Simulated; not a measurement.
A series of calculations on TiSi2

**1. Relaxation**

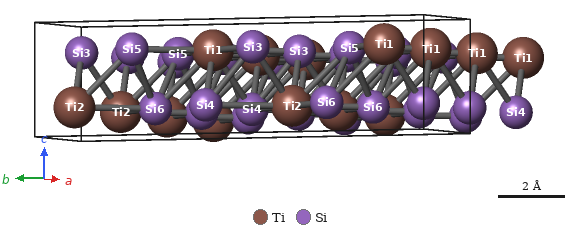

This is the input geometry for a relaxation of solid TiSi₂ (set up in Cmcm). Style: ball-and-stick. Shown: the conventional cell (2 times the calculation's cell), repeated 3 × 1 × 1 with one cell outlined, from a free direction. Lengths and directions refer to the drawn axes.

Case: relaxed at 12 GPa.

Level of theory: DFT PBEsol, scalar-relativistic, plane waves, PAW.

The input:
```yaml
crystal:
  lattice:
    - [1.717504718, -6.4779402397, 0.0]
    - [1.717504718, 6.4779402397, 0.0]
    - [0.0, 0.0, 3.4745296671]
  atoms:
    - { symbol: Ti, position: [0.8980900453, 0.1019099547, 0.75] }
    - { symbol: Ti, position: [0.1019099547, 0.8980900453, 0.25] }
    - { symbol: Si, position: [0.5607049484, 0.4392950516, 0.75] }
    - { symbol: Si, position: [0.4392950516, 0.5607049484, 0.25] }
    - { symbol: Si, position: [0.249651777, 0.750348223, 0.75] }
    - { symbol: Si, position: [0.750348223, 0.249651777, 0.25] }
basis:
  ecutwfc: 420
kpoints:
  mp_grid: { grid: [10, 10, 10] }
hamiltonian:
  xc: pbesol
scf:
  occupations: { method: gaussian, width: 0.1 }
output:
  forces: true
  stress: true
  eigenvalues: true
relax:
  adjacent_minimum: "off"
  f_tol: 0.008
  max_steps: 50
  cell: { stress_tol: 0.08, p_target: 12.0 }
```

Run as
```bash
dft run input.yaml --threads 1 --pin off --max-ram 2560MiB --backend cpu --events-out ev --progress --plain --runs-dir out
```

### Where does the relaxation end?

The largest moves relative to the cell, 0.016 Å, are those of Si3 and Si4. Si4 goes along +b. Largest moves by element: Si 0.016 Å, Ti 0.011 Å. The volume changes by +0.2 %, with a 3.435 → 3.448 Å (+0.4 %), b 12.956 → 12.877 Å (−0.6 %), c 3.475 → 3.490 Å (+0.4 %). Among the contacts that change: Ti1–Ti2 3.161 → 3.133 Å, Si3–Si4 2.344 → 2.364 Å, Si5–Si6 2.443 → 2.453 Å, Ti1–Si5 2.578 → 2.583 Å. The space group stays Cmcm (No. 63). The energy falls by 18.5 meV per cell of the calculation in 3 accepted moves (5 points after the start). With the target pressure of 12 GPa, the enthalpy E + pV changes by −7.7 meV per cell of the calculation. Largest force component: 0.17 eV/Å at the start, 0.0027 eV/Å at the end. The pressure goes from 12.99 to 12.00 GPa. The line search rejected the trial step at point 3 of the run, counted from 0. The SCF was repeated once at an unchanged geometry on a basis and grid sized afresh for the cell, which shifted the energy by less than 0.05 meV per cell of the calculation at most.

**2. Relaxation**

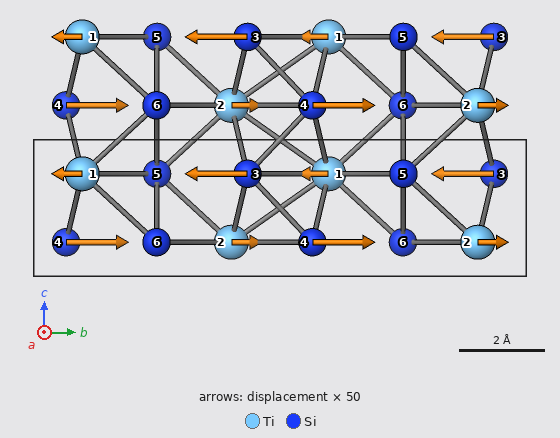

This is a relaxation of solid TiSi2 (set up in Cmcm). The starting structure is drawn; orange arrows show the displacements (the part carried along by the change of the cell is left out), magnified 50 times.

Style: ball-and-stick. Shown: the conventional cell (2 times the calculation's cell), repeated 1 × 1 × 2 with one cell outlined, along the a axis. Lengths and directions refer to the drawn axes.

Case: relaxed at 90 GPa.

Theory: DFT PBEsol, scalar-relativistic, plane waves, PAW.

The input:
```yaml
crystal:
  lattice:
    - [1.6108466032, -5.8610624075, 0.0]
    - [1.6108466032, 5.8610624075, 0.0]
    - [0.0, 0.0, 3.2556848171]
  atoms:
    - { symbol: Ti, position: [0.9012673819, 0.0987326181, 0.75] }
    - { symbol: Ti, position: [0.0987326181, 0.9012673819, 0.25] }
    - { symbol: Si, position: [0.5658133571, 0.4341866429, 0.75] }
    - { symbol: Si, position: [0.4341866429, 0.5658133571, 0.25] }
    - { symbol: Si, position: [0.2494160439, 0.7505839561, 0.75] }
    - { symbol: Si, position: [0.7505839561, 0.2494160439, 0.25] }
basis:
  ecutwfc: 420
kpoints:
  mp_grid: { grid: [12, 12, 12] }
hamiltonian:
  xc: pbesol
scf:
  occupations: { method: gaussian, width: 0.1 }
output:
  forces: true
  stress: true
  eigenvalues: true
relax:
  adjacent_minimum: "off"
  f_tol: 0.008
  max_steps: 50
  cell: { stress_tol: 0.08, p_target: 90.0 }
```

Launched with:
```bash
dft run input.yaml --threads 1 --pin off --max-ram 2560MiB --backend cpu --events-out ev --progress --plain --runs-dir out
```

### What happened in the run?

The largest moves relative to the cell, 0.030 Å, are those of Si3 and Si4. Si4 goes along +b. By element the largest moves are Si 0.030 Å, Ti 0.015 Å. Cell: a 3.222 → 3.213 Å (−0.3 %), b 11.722 → 11.528 Å (−1.7 %), c 3.256 → 3.243 Å (−0.4 %). Volume −2.3 %. Near-neighbour distances that change, for instance: Ti1–Ti2 2.830 → 2.770 Å, Si3–Si4 2.243 → 2.262 Å, Ti1–Si3 2.513 → 2.497 Å, Ti1–Si4 2.322 → 2.307 Å. The space group stays Cmcm (No. 63). After 4 accepted moves (5 points after the start) the energy has risen by 122 meV per atom. With the target pressure of 90 GPa, the enthalpy E + pV changes by −10.3 meV per atom. Largest force component: 0.42 eV/Å at the start, 0.0028 eV/Å at the end. The pressure goes from 80.89 to 89.99 GPa. At 1 point the geometry stayed and the basis and grid were re-selected for the new cell (energy shift of 0.1 meV per atom at most each time). The run took 97 s on 1 thread of Intel(R) Xeon(R) 6975P-C (Granite Rapids), on a shared host, peak memory 0.7 GiB.

**3. A change**

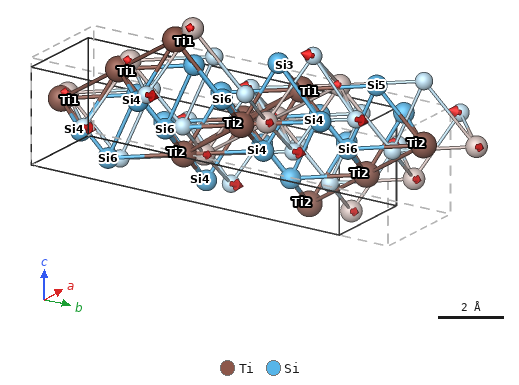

Solid TiSi2 (set up in Cmcm), drawn pale, and a changed version of it, drawn solid. The red arrows show how the atoms are displaced (without the part that the change of the cell carries along), magnified 5 times. The picture is a ball-and-stick view of the conventional cell (2 times the calculation's cell), repeated 2 × 1 × 1 with one cell outlined, seen from a free direction. Lengths and directions refer to the drawn axes.

These are results of an electronic-structure code, DFT PBEsol, scalar-relativistic, plane waves, PAW, not measurements. Set-up: plane-wave cutoff 420 eV; occupations gaussian; smearing width 0.1 eV; no spin polarisation. The k-mesh is chosen for each cell (10×10×10, 12×12×12).

**Describe the change and its computed effect.**

The crystal is put under a hydrostatic pressure of 90 GPa. Cell and atoms are relaxed at that pressure. The volume changes by −28.0 %, with a 3.517 → 3.213 Å (−8.6 %), b 13.348 → 11.528 Å (−13.6 %), c 3.556 → 3.243 Å (−8.8 %). The largest moves relative to the cell, 0.097 Å, are those of Si3 and Si4. Si3 goes along −b. By element the largest moves are Si 0.097 Å, Ti 0.058 Å. Near-neighbour distances before and after: Ti–Ti 3.263 → 2.770 Å, Ti–Ti 3.556 → 3.243 Å, Ti–Ti 3.517 → 3.213 Å, Si–Ti 2.792 → 2.497 Å. The space group stays Cmcm (No. 63). The energy rises by 826 meV per atom. (The two runs use different k-meshes.) Pressure: 0.0 GPa before, 90.0 GPa after.

**4. Series**

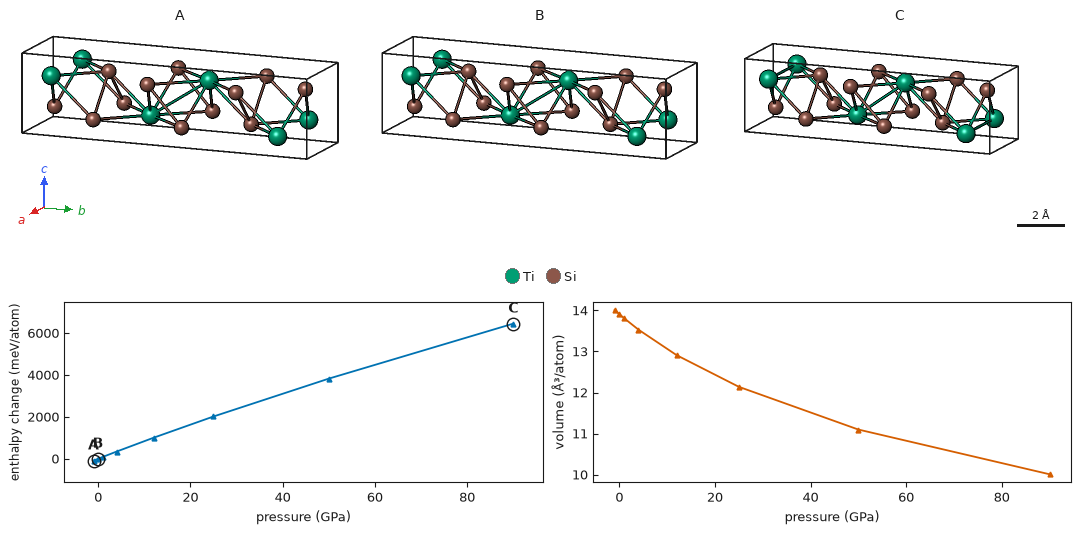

Members of a series of calculations on solid TiSi₂ (set up in Cmcm), marked on the first curve. The picture is a ball-and-stick view of the conventional cell (2 times the calculation's cell), seen slightly off an axis. Lengths and directions refer to the drawn axes.

Method: DFT PBEsol, scalar-relativistic, plane waves, PAW. Settings: plane-wave cutoff 420 eV; occupations gaussian; smearing width 0.1 eV; no spin polarisation. The k-mesh is chosen for each cell (10×10×10, 12×12×10, 12×12×12).

> How does the crystal respond to pressure?

The structure is relaxed at several pressures. A (pressure −1.0 GPa): enthalpy change −87.1 meV/atom, volume 14.01 Å³ per atom. B (pressure 0.0 GPa): enthalpy change 0.0 meV/atom, volume 13.91 Å³ per atom. C (pressure 90.0 GPa): enthalpy change 6449 meV/atom, volume 10.01 Å³ per atom. The rest compares A with C. The drawn cell changes as follows: a 3.524 → 3.213 Å (−8.8 %), b 13.395 → 11.528 Å (−13.9 %), c 3.562 → 3.243 Å (−9.0 %); the volume changes by −28.6 %. Near-neighbour distances before and after: Ti–Ti 3.276 → 2.770 Å, Ti–Ti 3.562 → 3.243 Å, Ti–Ti 3.524 → 3.213 Å.
